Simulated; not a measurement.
**Run report: Sn₁₆SiO₃₂ (charge +1), single-point calculation (part 2 of 3)**

The same run, continued: Sn₁₆SiO₃₂ (defect cell, 49 atoms in the cell, total charge +1); DFT PBE, scalar-relativistic, plane waves, PAW, spin-polarised; cutoff 420 eV, 2×2×1 k-mesh, Gaussian smearing of 0.05 eV, collinear spins. The structure derives from a Materials Project entry.

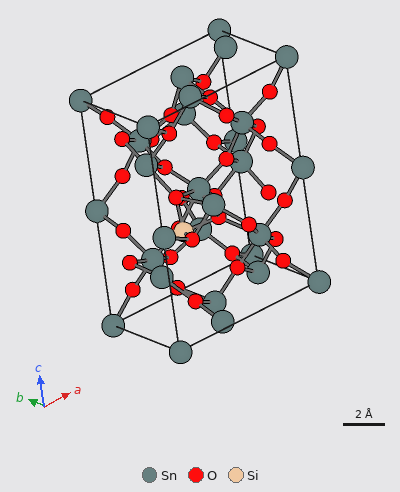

Fig. 1: The structure (ball-and-stick view of the cell of the calculation, seen slightly off an axis). An atom can appear more than once, as a periodic image.

```
WARN: the starting moments were not kept: the SCF closed with an absolute magnetisation of 2.4e-5 μB, where they sum to 1 μB in size (5 sites). That is at most 0.1 of that sum. Measured as dr2_m measures the in/out step, that magnetisation stands 3.0e-11 eV from none, at or under the dr2_threshold of 1.0e-7 eV: it is no larger than a step whose dr2_m would equal this threshold. The system may hold no moment; this SCF shows only that its start led to no more than that. To try another start: raise the starting moments (crystal.atoms[].spin, magnetization.per_species, magnetization.initial_magnetization, or on a non-collinear deck that types none of these the spinor_matrix: blocks that start its atoms; where the total moment is fixed, keep their sum and leave initial_magnetization as it is; typed ones take the place of any that the run laid by itself, positive ones on a crystal's lanthanoids without a Hubbard term where scf.initial_density.shell_occupations: [] is typed) or, if the notice of its spin-set hold's release reads "site moments contracting" or "site moments show no strong build", lengthen the hold (scf.mixing.spin_hold: { on: { confirm: 4 } }). Each may lead to a state that holds a moment. A second SCF, from the converged charge density, with the starting moments and any scf.initial_density.shell_occupations laid on it anew, would have followed, and was not run: the deck does not ask for one (magnetization.retry_lost_moments is false, the default). To let it run, set magnetization.retry_lost_moments: true and run the deck again, where that key's refused combinations let it; where memory then withholds it, that run's warning says so.
SCF converged after 20 iterations
Magnetization: 0.0000 μB (209.5000 up, 209.5000 down)
Absolute magnetization: 0.0000 μB (∫|ρ↑−ρ↓|, with the PAW one-centre terms)
Spin contamination: 0.0000 ħ² per cell (⟨S²⟩ above its minimum at these occupations)
Per-site moments (μB) at R_I (Å): [(5.657858860787303e-7, 0.8280912762297498), (-1.1505422873132871e-8, 0.8315711488223612), (6.707474195609955e-8, 0.8009221788703359), (2.4553402229673346e-7, 0.8402377344022215), (-6.8065954443020774e-9, 0.8425182357774252), (1.1799797154768263e-7, 0.8322129974016939), (7.01981541984158e-8, 0.8319212752273373), (1.1156336213229047e-7, 0.8492623776114167), (1.0841549362259059e-7, 0.836332084332782), (2.3034876452330014e-8, 0.8437424527371595), (1.672921686257263e-7, 0.8405018797030458), (2.06461905985676e-8, 0.8368371809053529), (9.735122303507983e-8, 0.82217871038323), (1.3767319520706865e-7, 0.8325073096451265), (7.068537008579024e-8, 0.8267712312445888), (1.0012311504153823e-7, 0.8432853154299566), (-2.053145452518271e-8, 0.736794017736562), (1.247381430096103e-7, 0.82217871038323), (1.8642932137625585e-7, 0.8454867422646416), (3.2731710951799457e-7, 0.8009221788703359), (5.110270766892229e-8, 0.8320796793682842), (2.0529032209137213e-7, 0.8544204746576922), (4.4744593365048844e-7, 0.8346952648961172), (2.1592028948190122e-7, 0.8315711488223612), (1.5936547004517505e-6, 0.7166338704561626), (6.301800463754009e-8, 0.8517803687548261), (1.294498469026666e-7, 0.8450926330471875), (2.2648281755430419e-7, 0.8264178731405623), (6.137257905794538e-8, 0.836332084332782), (1.471595986637761e-7, 0.8267712312445888), (1.1751186106270507e-7, 0.8466524448257462), (2.395433721986626e-7, 0.8368371809053529), (2.3891935284893465e-7, 0.8280912762297498), (2.712171426301968e-7, 0.8491904895696086), (1.517236334965525e-7, 0.8233870244028895), (2.3690823142572046e-7, 0.8402377344022215), (1.5921935352579155e-6, 0.7280141372162572), (4.8103965977192534e-8, 0.8454407165232453), (1.8026847239151965e-7, 0.8481652626126909), (8.088009703066087e-8, 0.8563324016327636), (2.522667972425665e-7, 0.8444464072048987), (1.675069808399208e-7, 0.8544677105005648), (1.6162182379234144e-6, 0.7782893318130425), (2.3821471664351938e-7, 0.8325073096451265), (8.539506951918232e-8, 0.8279353626562623), (1.9545195882093287e-7, 0.8440252941384718), (1.8380104634973225e-7, 0.8292652305194919), (1.7696212313039772e-7, 0.8445825090776751), (5.931814007597712e-8, 0.7166338704561626)]
Free energy (F): -115182.925753 eV
Harris-Foulkes:  -115182.925753 eV  (|F-HF|=3.55e-9)
Internal energy: -115182.911687 eV  (E = F + TS)
E sigma→0 (E₀):  -115182.918720 eV
Entropy (-TS):   -0.014066 eV (-0.287 meV/atom)
Fermi energy:    10.217860 eV
--- Per-component energies (eV) ---
  E_band       = -1616.556746
  E_kinetic    = 8694.937775
  E_local      = -27726.403656  (includes V_loc(G=0)·N_el)
  E_nonlocal   = 1093.109760
  E_hartree    = 13985.223376
  E_xc         = -8489.709937
  E_vxc        = -4550.022588  (∫ρ·V_xc dr)
  E_paw        = -71928.101927  (= ΣΔE_a)
  E_vpaw       = -7098.698159  (= ΣTr[D̂ρ^β])
  E_aug_tail   = 0.078189  (compensation charges beyond the density's cutoff)
  E_ewald      = -30812.045266
  E_smearing   = -0.014066  (= −TS)
  E_closure    = 0.000000  (closes the sum)
  E_deformation_potential = 15.967306  (in the stress; not in F)
  Σ components = -115182.925753   (vs F -115182.925753, Δ=0.00e0)
--- Forces (eV/Å), atoms counted from 1 ---
  atom   1  Sn    -0.10899924    -0.10031369    -0.18534403
  atom   2  Sn    -0.11994943    -0.07631902     0.01349246
  atom   3  Sn     0.00064537     0.04905383     0.13687998
  atom   4  Sn     0.08992000    -0.00355630    -0.18872051
  atom   5  Sn     0.07209710     0.13369807     0.13005183
  atom   6  Sn     0.07075399     0.00507964     0.06335814
  atom   7  Sn    -0.03042694    -0.03163340    -0.01024887
  atom   8  Sn    -0.07862009     0.02635072    -0.02779614
  atom   9  Sn     0.01360792    -0.04044480    -0.03967534
  atom  10  Sn    -0.04932700     0.00865194    -0.00257315
  atom  11  Sn    -0.00707795    -0.12345105    -0.13359449
  atom  12  Sn    -0.14196759     0.00505412     0.02736368
  atom  13  Sn    -0.10473085     0.01781435     0.04933464
  atom  14  Sn     0.01301876    -0.02895897     0.03746856
  atom  15  Sn     0.05741958     0.12904386     0.01296742
  atom  16  Sn     0.16011942     0.05072770     0.07049108
  atom  17  O      0.03479205     0.07509205    -0.05212844
  atom  18  O     -0.15473882     0.02303720     0.22896139
  atom  19  O     -0.05387709    -0.03405031     0.11394128
  atom  20  O     -0.11796011    -0.09130209     0.00235694
  atom  21  O      0.03534378     0.02431290     0.08903826
  atom  22  O     -0.09057409    -0.00187980     0.02359529
  atom  23  O      0.30799286     0.00398220     0.01772563
  atom  24  O     -0.01750856     0.01979737     0.19368003
  atom  25  O      0.33356042     0.01414040    -0.04764189
  atom  26  O     -0.14093771     0.02989055     0.03820061
  atom  27  O      0.07944690    -0.03054784    -0.04342583
  atom  28  O     -0.28126498     0.01280089    -0.02766764
  atom  29  O     -0.05330142    -0.00037338    -0.12433066
  atom  30  O     -0.06201047     0.01384474    -0.02958327
  atom  31  O      0.13240819     0.00921399    -0.01279275
  atom  32  O      0.02137531    -0.03283174    -0.11908370
  atom  33  O      0.02432328     0.15222340     0.00627990
  atom  34  O      0.05063891    -0.05486925    -0.07286159
  atom  35  O     -0.07413992    -0.08594837    -0.11464478
  atom  36  O      0.05266665     0.15099702     0.08667489
  atom  37  O      0.15201033     0.13127121    -0.31112333
  atom  38  O     -0.00675995    -0.10899379     0.00743495
  atom  39  O     -0.01679179    -0.13028171    -0.10035106
  atom  40  O     -0.04524742     0.01391514    -0.11995452
  atom  41  O      0.02580283     0.11807166     0.11095247
  atom  42  O      0.03746274    -0.00877597     0.03657950
  atom  43  O      0.14700137     0.14045318    -0.07227397
  atom  44  O      0.00032702     0.01103539     0.09135878
  atom  45  O     -0.01661682    -0.32562233     0.06455335
  atom  46  O     -0.02236174     0.04993546     0.02565339
  atom  47  O     -0.01784843     0.02865511     0.08648603
  atom  48  O     -0.02674942    -0.09725952     0.05426690
  atom  49  Si    -0.07296571    -0.04074632     0.01667065
  max |Σ_I F_I| component: 1.88e-5 eV/Å
--- Band table (eV; the first three rows and the last of 8) ---
  k-point 0 ↑: bands = ["-13.3882", "-13.3247", "-13.3091", "-13.2061", "-13.0935", "-13.0290", "-13.0067", "-12.9544", "-12.9436", "-12.9157", "-12.8927", "-12.8800", "-12.8322", "-12.7965", "-12.7668", "-12.7593", "-12.7433", "-12.7218", "-12.6895", "-12.6685", "-12.6424", "-12.6241", "-12.5971", "-12.5772", "-12.5331", "-12.5170", "-12.4833", "-12.4457", "-12.4340", "-12.4030", "-12.3896", "-12.3632", "-12.3504", "-12.3378", "-12.3128", "-12.3073", "-12.2897", "-12.2766", "-12.2595", "-12.2569",
      "-12.2441", "-12.2352", "-12.2287", "-12.2007", "-12.1917", "-12.1886", "-12.1866", "-12.1714", "-12.1553", "-12.1366", "-12.1210", "-12.1140", "-12.1088", "-12.0983", "-12.0867", "-12.0822", "-12.0673", "-12.0617", "-12.0372", "-12.0259", "-12.0186", "-11.9906", "-11.9812", "-11.9744", "-11.9632", "-11.9591", "-11.9483", "-11.9410", "-11.9339", "-11.9246", "-11.9121", "-11.8976", "-11.8771", "-11.8490", "-11.8364", "-11.7986", "-11.7776", "-11.6497", "-11.6082", "-11.5478",
      "-11.5068", "-10.6893", "-10.2669", "-10.1818", "-10.0610", "-9.9382", "-9.8394", "-9.7242", "-9.6824", "-9.5915", "-9.5180", "-9.3807", "-9.3502", "-9.2343", "-9.1542", "-9.0618", "-8.9210", "-8.8218", "-8.7533", "-8.6328", "-8.4319", "-8.3770", "-8.2011", "-8.1120", "-8.0604", "-7.9279", "-7.7805", "-7.7116", "-7.6736", "-7.5721", "-7.4998", "-7.2626", "-0.2004", "-0.0978", "0.0113", "0.3759", "0.6364", "0.7448", "0.9544", "1.0264",
      "1.1140", "1.1929", "1.2474", "1.5045", "1.7539", "1.8374", "1.9019", "2.2588", "2.5135", "2.6492", "2.7608", "2.8789", "3.0671", "3.0943", "3.1343", "3.3238", "3.4051", "3.5709", "3.6150", "3.6720", "3.7557", "3.8042", "3.8428", "3.9903", "4.0570", "4.0665", "4.1707", "4.2120", "4.3215", "4.4092", "4.4435", "4.4569", "4.5005", "4.5830", "4.6352", "4.6834", "4.7606", "4.8828", "4.9690", "4.9883",
      "5.1362", "5.3032", "5.4666", "5.5660", "5.6426", "5.6993", "5.8331", "5.8804", "5.9055", "5.9206", "6.0646", "6.1079", "6.1248", "6.1641", "6.1848", "6.2226", "6.2886", "6.3431", "6.4174", "6.4308", "6.4609", "6.4854", "6.5154", "6.5398", "6.5787", "6.6169", "6.6383", "6.6502", "6.6931", "6.7170", "6.7326", "6.7654", "6.7826", "6.8233", "6.8507", "6.8568", "6.9249", "6.9887", "7.0423", "7.0625",
      "7.0860", "7.1311", "7.1427", "7.2199", "7.2307", "7.3099", "7.3637", "7.4359", "8.3560", "9.6569", "11.2498", "11.4890", "11.7241", "11.9092", "12.0913", "12.3395", "12.4194", "12.5554", "12.7601", "12.8939", "13.0461", "13.1217", "13.2765", "13.4069", "13.9109", "14.1745", "14.2933", "14.4905", "14.8534", "15.0310", "15.0567", "15.3073", "15.5154", "15.6287", "15.6702", "15.7597", "15.7958", "15.8458", "15.9123", "15.9523",
      "16.2274", "16.3252", "16.3620", "16.6354", "16.7046", "16.8803", "17.0651", "17.1035", "17.2066", "17.2893", "17.3712", "17.4451", "17.4726", "17.5240", "17.6382", "17.7669", "17.8518", "18.0455", "18.0619"]
```

Time and hardware: the run behind this (49 atoms in its input) took 88 s (wall time) on 4 threads of AMD EPYC 9R45 (Zen 5), with a peak memory of 3.5 GiB. Command: `dft run input.yaml --threads 4 --pin off --max-ram 10240MiB --backend cpu --events-out ev --progress --plain --runs-dir out`. The host was shared, and the program was a development build.
